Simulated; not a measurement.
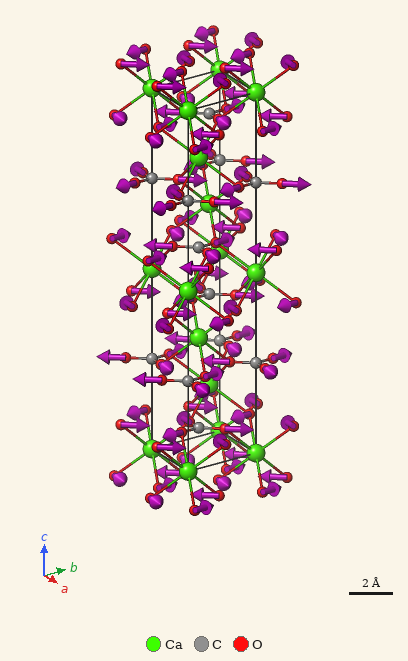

This is a relaxation of solid CaCO₃ (set up in R-3c). The starting structure is drawn; purple arrows show the displacements (the part carried along by the change of the cell is left out), magnified 50 times.

The picture is a ball-and-stick view of the conventional cell (3 times the calculation's cell), seen slightly off an axis. Lengths and directions refer to the drawn axes.

The start is a measured structure.

Computed with DFT, PAW plane waves, r2SCAN.

Input
```yaml
crystal:
  lattice:
    - [2.48180831, 1.43286789, 5.80385181]
    - [-2.48180831, 1.43286789, 5.80385181]
    - [0.0, -2.86574575, 5.80385181]
  atoms:
    - { symbol: Ca, position: [0.0, 0.0, 0.0] }
    - { symbol: Ca, position: [0.5, 0.5, 0.5] }
    - { symbol: C, position: [0.25, 0.25, 0.25] }
    - { symbol: C, position: [0.75, 0.75, 0.75] }
    - { symbol: O, position: [0.5028, 0.9972, 0.25] }
    - { symbol: O, position: [0.25, 0.5028, 0.9972] }
    - { symbol: O, position: [0.9972, 0.25, 0.5028] }
    - { symbol: O, position: [0.4972, 0.0028, 0.75] }
    - { symbol: O, position: [0.75, 0.4972, 0.0028] }
    - { symbol: O, position: [0.0028, 0.75, 0.4972] }
  symmetry: { tolerance: 0.0003 }
kpoints:
  mp_grid: { grid: [5, 5, 5], shift: [0, 0, 0] }
magnetization:
  spin_polarized: false
scf:
  occupations: { method: gaussian, width: 0.2023 }
  lower_state_search: "off"
hamiltonian:
  pseudopotentials: { kind: paw }
  xc: r2scan
basis:
  ecutwfc: 500
  fft_grid_basis: typed
relax:
  max_steps: 40
  cell: { p_target: 5.0 }
output:
  forces: true
  stress: true
  eigenvalues: true
  bader: true
  populations: true
  elf: true
  write_potential: true
  volumetric_format: npy
  dos:
    e_range: [-12, 8]
    de: 0.05
    projected: { site_lists: { C: [C], Ca: [Ca], O: [O] } }
checkpoint:
  read: saved_state
```

Launched with:
```bash
dft run input.yaml --threads 2 --pin off --max-ram 3584MiB --backend cpu --events-out ev --progress --plain --runs-dir out
```

> Which element moves most?

Oxygen: up to 0.028 Å, against 0.000 Å for carbon.

> What did the optimiser do to the structure, and how much energy did it gain?

The largest moves relative to the cell, 0.028 Å, are those of O5, O6, O7, O8, O9 and O10. O7 goes along [−1 −1 0]. C and Ca stay in place. The drawn cell changes as follows: a = b 4.964 → 4.959 Å (−0.1 %), c 17.412 → 16.327 Å (−6.2 %); the volume changes by −6.4 %. Near-neighbour distances that change, for instance: Ca1–O10 2.380 → 2.310 Å, C3–O5 1.255 → 1.282 Å. Bond angles that change, for instance: O5–Ca2–O9 93.3° → 91.2°, O5–Ca2–O6 86.7° → 88.8°. The space group stays R-3c (No. 167). Over 3 accepted moves (4 points after the start) the energy falls by 0.140 eV per cell of the calculation. With the target pressure of 5 GPa, the enthalpy E + pV changes by −0.388 eV per cell of the calculation. Largest force component: 2.5 eV/Å at the start, 0.0013 eV/Å at the end. Pressure: 6.26 GPa at the start and 5.04 GPa at the end. The SCF was repeated once at an unchanged geometry on a basis and grid sized afresh for the cell, which shifted the energy by 4.8 meV per cell of the calculation at most. Cost: 81 s on 2 threads of Arm Neoverse V1, on a shared host, peak memory 0.94 GiB.
